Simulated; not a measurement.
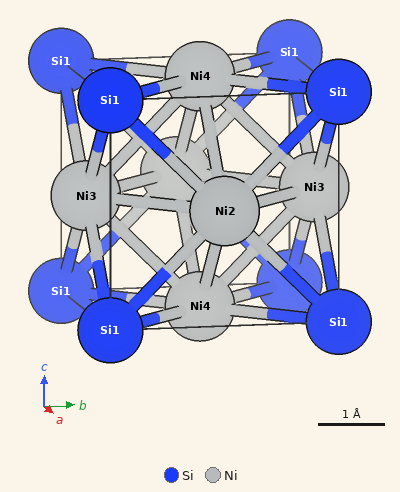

Fig. 1: The structure as given in the input (ball-and-stick view of the cell of the calculation, seen slightly off an axis; atoms are numbered from 1 in the order of the input). An atom can appear more than once, as a periodic image. Near neighbours in the periodic cell (some may lie outside the picture): Si has 12 Ni at 2.53 Å; Ni has 8 Ni at 2.53 Å and 4 Si at 2.53 Å.

# Ni3Si: a failed or faulty run and its cure

System: Ni3Si (Pm-3m, 4 atoms in the cell, total charge +6).
Method of run 1: DFT, PBE, plane waves, PAW, no spin polarisation.

The structure comes from a database or a generator, so it may or may not be a known phase. Some settings of this run were made unusual or wrong on purpose. Text and figures count atoms from 1; the logs count them from 0 in places.

### The input, run 1
```yaml
crystal:
  lattice:
    - [3.5750779476, 0.0, 0.0]
    - [0.0, 3.5750779476, 0.0]
    - [0.0, 0.0, 3.5750779476]
  atoms:
    - { symbol: Si, position: [0.0, 0.0, 0.0] }
    - { symbol: Ni, position: [0.0, 0.5, 0.5] }
    - { symbol: Ni, position: [0.5, 0.0, 0.5] }
    - { symbol: Ni, position: [0.5, 0.5, 0.0] }
basis:
  ecutwfc: 420
kpoints:
  mp_grid: { grid: [14, 14, 14] }
hamiltonian:
  xc: pbe
scf:
  occupations: { method: gaussian, width: 0.1 }
  max_iter: 75
output:
  forces: true
  eigenvalues: true
  stress: true
total_charge: 6
```

Command:
```bash
dft run input.yaml --threads 1 --pin off --max-ram 2560MiB --backend cpu --events-out ev --progress --plain --runs-dir out
```

Hardware: 1 thread of Intel Xeon @ 2.50GHz (Skylake/Cascade Lake), 189 GiB of memory available, shared host.

### Output, shortened to warnings, some set-up lines, iterations and results (run 1)
```
Basis set: ecut = 420 eV, 895 PW (Γ), exchange–correlation on 48×48×48 points (8 copies of the dense FFT grid, shifted against one another)
Symmetry: 48 space group operations
k-points: 120 of 2744
Initial density: superposition of atomic densities (neutral atoms scaled as one to the charged cell's electrons: chi_scale 0, normalization atom), corrected by the library's trained network
[...]
SCF iter   1: F=—  HF=-18375.871780 eV  |F-HF|=—  |Δ(HF+E_count)|=         —  Δρ=1.18e0  dr2=3.89e2  ethr=1.77e-3  ⟨swp⟩=5.2  Hψ=15536  notcnv=0  defer=113
SCF iter   2: F=—  HF=-18247.255183 eV  |F-HF|=—  |Δ(HF+E_count)|=    1.29e2  Δρ=1.94e-1  dr2=2.52e1  ethr=1.77e-3  ⟨swp⟩=5.2  Hψ=14627  notcnv=0  defer=120
SCF iter   3: F=—  HF=-18242.420785 eV  |F-HF|=—  |Δ(HF+E_count)|=    4.83e0  Δρ=1.30e-1  dr2=1.25e1  ethr=1.77e-3  ⟨swp⟩=4.4  Hψ=11426  notcnv=0  defer=56
SCF iter   4: F=—  HF=-18245.789346 eV  |F-HF|=—  |Δ(HF+E_count)|=    3.37e0  Δρ=1.61e-1  dr2=5.91e0  ethr=1.77e-3  ⟨swp⟩=4.2  Hψ=10552  notcnv=0  defer=46
SCF iter   5: F=—  HF=-18247.933056 eV  |F-HF|=—  |Δ(HF+E_count)|=    2.14e0  Δρ=1.76e-1  dr2=1.10e1  ethr=1.77e-3  ⟨swp⟩=3.9  Hψ=9397  notcnv=0  defer=13
SCF iter   6: F=—  HF=-18247.827624 eV  |F-HF|=—  |Δ(HF+E_count)|=   1.05e-1  Δρ=1.80e-1  dr2=1.14e1  ethr=1.77e-3  ⟨swp⟩=1.8  Hψ=4955  notcnv=0  defer=14
SCF iter   7: F=—  HF=-18247.153838 eV  |F-HF|=—  |Δ(HF+E_count)|=   6.74e-1  Δρ=1.53e-1  dr2=7.98e0  ethr=1.77e-3  ⟨swp⟩=2.1  Hψ=5366  notcnv=0  defer=15
SCF iter   8: F=—  HF=-18245.943796 eV  |F-HF|=—  |Δ(HF+E_count)|=    1.21e0  Δρ=1.87e-2  dr2=9.26e-2  ethr=1.77e-3  ⟨swp⟩=4.3  Hψ=8180  notcnv=0  defer=30
SCF iter   9: F=—  HF=-18245.931149 eV  |F-HF|=—  |Δ(HF+E_count)|=   1.26e-2  Δρ=5.81e-3  dr2=9.35e-3  ethr=1.78e-4  ⟨swp⟩=2.4  Hψ=5252  notcnv=0  defer=6
SCF iter  10: F=—  HF=-18245.929878 eV  |F-HF|=—  |Δ(HF+E_count)|=   1.27e-3  Δρ=5.70e-4  dr2=1.10e-4  ethr=1.80e-5  ⟨swp⟩=2.2  Hψ=5101  notcnv=0  defer=6
SCF iter  11: F=—  HF=-18245.929869 eV  |F-HF|=—  |Δ(HF+E_count)|=   9.02e-6  Δρ=2.13e-4  dr2=9.65e-6  ethr=2.12e-7  ⟨swp⟩=2.0  Hψ=5695  notcnv=0  defer=6
SCF iter  12: F=—  HF=-18245.929813 eV  |F-HF|=—  |Δ(HF+E_count)|=   5.59e-5  Δρ=9.73e-5  dr2=1.89e-6  ethr=1.86e-8  ⟨swp⟩=2.0  Hψ=4913  notcnv=0  defer=6
SCF iter  13: F=-18245.929813 eV  HF=-18245.929813 eV  |F-HF|=1.42e-8  |Δ(HF+E_count)|=   4.72e-8  Δρ=9.78e-6  dr2=3.90e-8  ethr=1.92e-10  ⟨swp⟩=4.4  Hψ=17716  notcnv=0
SCF 1 converged in 13 iterations: F = -18245.929813 eV  dr2 = 3.90e-8
SCF converged after 13 iterations
Free energy (F): -18245.929813 eV
Harris-Foulkes:  -18245.929813 eV  (|F-HF|=1.42e-8)
Internal energy: -18245.871349 eV  (E = F + TS)
E sigma→0 (E₀):  -18245.900581 eV
Entropy (-TS):   -0.058464 eV (-14.616 meV/atom)
Fermi energy:    13.632064 eV
--- Per-component energies (eV) ---
  E_band       = -1085.964570
  E_kinetic    = 778.712020
  E_local      = -11738.236068  (includes V_loc(G=0)·N_el)
  E_nonlocal   = 1827.401956
  E_hartree    = 4905.750247
  E_xc         = -250.425538
  E_vxc        = -297.385346  (∫ρ·V_xc dr)
  E_paw        = -5336.260848  (= ΣΔE_a)
  E_vpaw       = -1467.944608  (= ΣTr[D̂ρ^β])
  E_aug_tail   = 0.001463  (compensation charges beyond the density's cutoff)
  E_ewald      = -8432.814582
  E_smearing   = -0.058464  (= −TS)
  E_closure    = 0.000000  (closes the sum)
  E_deformation_potential = 151.106530  (in the stress; not in F)
  Σ components = -18245.929813   (vs F -18245.929813, Δ=0.00e0)
--- Forces (eV/Å), atoms counted from 1 ---
  atom   1  Si    -0.00000000     0.00000000     0.00000000
  atom   2  Ni     0.00000000    -0.00000000     0.00000000
  atom   3  Ni     0.00000000    -0.00000000    -0.00000000
  atom   4  Ni     0.00000000     0.00000000     0.00000000
  max |Σ_I F_I| component: 2.93e-28 eV/Å
--- Stress (GPa, compression-positive) ---
      110.067700       0.000000       0.000000
        0.000000     110.067700       0.000000
       -0.000000       0.000000     110.067700
  P = ⅓ Tr σ = 110.0677 GPa (1100.677 kbar)
```

What went wrong, and how is the input to be mended?

Answer. This input holds a deliberate fault: a charge that the system can't hold (`total_charge`). So large a charge makes the cell unphysical, and its energy depends on the uniform background. The run converged all the same; its numbers are those of the faulty input and shouldn't be used. The cell is charged and computed with a neutralising background, so its energy and pressure depend on the cell and aren't those of a real crystal.

A run of the same system that converges differs from this input as follows (lines with − go, lines with + come):
```diff
-  max_iter: 75
-total_charge: 6
```

### Output, shortened to warnings, some set-up lines, iterations and results (run 2)
```
Basis set: ecut = 420 eV, 895 PW (Γ), exchange–correlation on 48×48×48 points (8 copies of the dense FFT grid, shifted against one another)
Symmetry: 48 space group operations
k-points: 120 of 2744
Initial density: superposition of atomic densities (neutral atoms: chi_scale 0, normalization atom), corrected by the library's trained network
[...]
SCF iter   1: F=—  HF=-18156.713916 eV  |F-HF|=—  |Δ(HF+E_count)|=         —  Δρ=3.39e-3  dr2=5.68e-3  ethr=1.77e-3  ⟨swp⟩=5.2  Hψ=14916  notcnv=0
SCF iter   2: F=—  HF=-18156.713925 eV  |F-HF|=—  |Δ(HF+E_count)|=   9.05e-6  Δρ=1.77e-3  dr2=1.89e-3  ethr=9.79e-6  ⟨swp⟩=2.0  Hψ=8057  notcnv=0
SCF iter   3: F=—  HF=-18156.713591 eV  |F-HF|=—  |Δ(HF+E_count)|=   3.34e-4  Δρ=9.28e-4  dr2=4.23e-4  ethr=3.26e-6  ⟨swp⟩=2.6  Hψ=5743  notcnv=0
SCF iter   4: F=—  HF=-18156.713508 eV  |F-HF|=—  |Δ(HF+E_count)|=   8.37e-5  Δρ=2.63e-4  dr2=4.77e-5  ethr=7.29e-7  ⟨swp⟩=1.9  Hψ=5346  notcnv=0
SCF iter   5: F=—  HF=-18156.713370 eV  |F-HF|=—  |Δ(HF+E_count)|=   1.38e-4  Δρ=5.95e-5  dr2=1.04e-6  ethr=8.22e-8  ⟨swp⟩=2.0  Hψ=5405  notcnv=0
SCF iter   6: F=—  HF=-18156.713370 eV  |F-HF|=—  |Δ(HF+E_count)|=   4.74e-8  Δρ=1.69e-5  dr2=1.51e-7  ethr=1.79e-9  ⟨swp⟩=2.2  Hψ=6100  notcnv=0
SCF iter   7: F=-18156.713370 eV  HF=-18156.713370 eV  |F-HF|=5.69e-8  |Δ(HF+E_count)|=   2.40e-8  Δρ=1.21e-5  dr2=5.57e-8  ethr=1.72e-10  ⟨swp⟩=7.0  Hψ=17795  notcnv=0
SCF 1 converged in 7 iterations: F = -18156.713370 eV  dr2 = 5.57e-8
SCF converged after 7 iterations
Free energy (F): -18156.713370 eV
Harris-Foulkes:  -18156.713370 eV  (|F-HF|=5.69e-8)
Internal energy: -18156.702619 eV  (E = F + TS)
E sigma→0 (E₀):  -18156.707994 eV
Entropy (-TS):   -0.010751 eV (-2.688 meV/atom)
Fermi energy:    16.278770 eV
--- Per-component energies (eV) ---
  E_band       = -907.109309
  E_kinetic    = 890.906479
  E_local      = -11894.688184  (includes V_loc(G=0)·N_el)
  E_nonlocal   = 1933.685897
  E_hartree    = 5062.596086
  E_xc         = -310.718074
  E_vxc        = -376.437577  (∫ρ·V_xc dr)
  E_paw        = -5405.671736  (= ΣΔE_a)
  E_vpaw       = -1585.801188  (= ΣTr[D̂ρ^β])
  E_aug_tail   = 0.001495  (compensation charges beyond the density's cutoff)
  E_ewald      = -8432.814582
  E_smearing   = -0.010751  (= −TS)
  E_closure    = -0.000000  (closes the sum)
  Σ components = -18156.713370   (vs F -18156.713370, Δ=0.00e0)
--- Forces (eV/Å), atoms counted from 1 ---
  atom   1  Si    -0.00000000     0.00000000     0.00000000
  atom   2  Ni     0.00000000    -0.00000000    -0.00000000
  atom   3  Ni    -0.00000000    -0.00000000     0.00000000
  atom   4  Ni     0.00000000    -0.00000000     0.00000000
  max |Σ_I F_I| component: 1.01e-28 eV/Å
--- Stress (GPa, compression-positive) ---
      -10.832107      -0.000000       0.000000
        0.000000     -10.832107       0.000000
        0.000000       0.000000     -10.832107
  P = ⅓ Tr σ = -10.8321 GPa (-108.321 kbar)
```

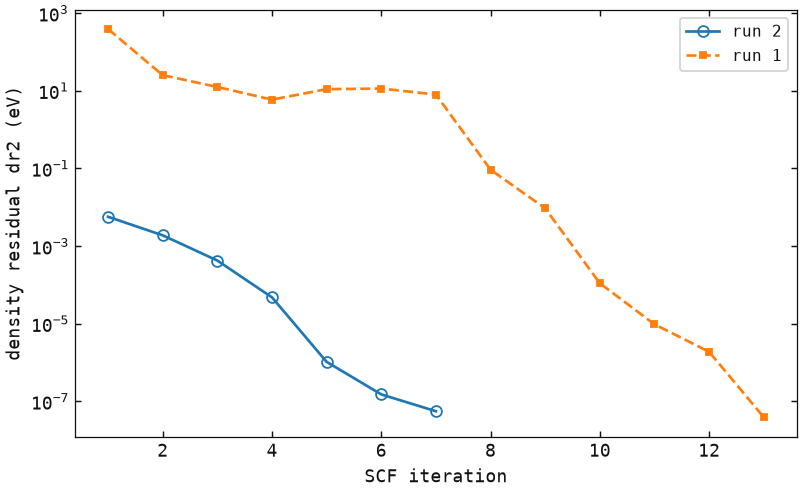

Fig. 2: Convergence of the two runs: density residual dr2 against the SCF iteration. Run 2 takes 7 iterations in all, and run 1 takes 13.

### The two runs side by side

```tsv
quantity	run 1	run 2
outcome	converged	converged
free energy per atom (eV)	−4561.4825	−4539.1783
energy per atom, smearing taken to zero (eV)	−4561.4751	−4539.1770
gap on the mesh (eV)	0.00	0.00
pressure (GPa)	110.07	−10.83
largest force (eV/Å)	0.000	0.000
SCF iterations	13	7
irreducible k-points	120	120
plane waves at Γ	895	895
wall time (shared host)	30 s	19 s
```

The total energies belong to different systems, so their difference says nothing on which is more stable or more accurate. The pressure goes from 110.07 to −10.83 GPa. A charged cell is computed with a uniform neutralising background, so its energy and pressure depend on the cell and aren't those of a real crystal. The SCF takes 7 iterations against 13. On the same kind of shared host run 2 took about 0.65 times as long.

Notes on run 2: The run has no spin polarisation, so a magnetic state may lie lower. The cell is under a tension of 10.8 GPa at this level, so it is not at its volume of zero pressure.
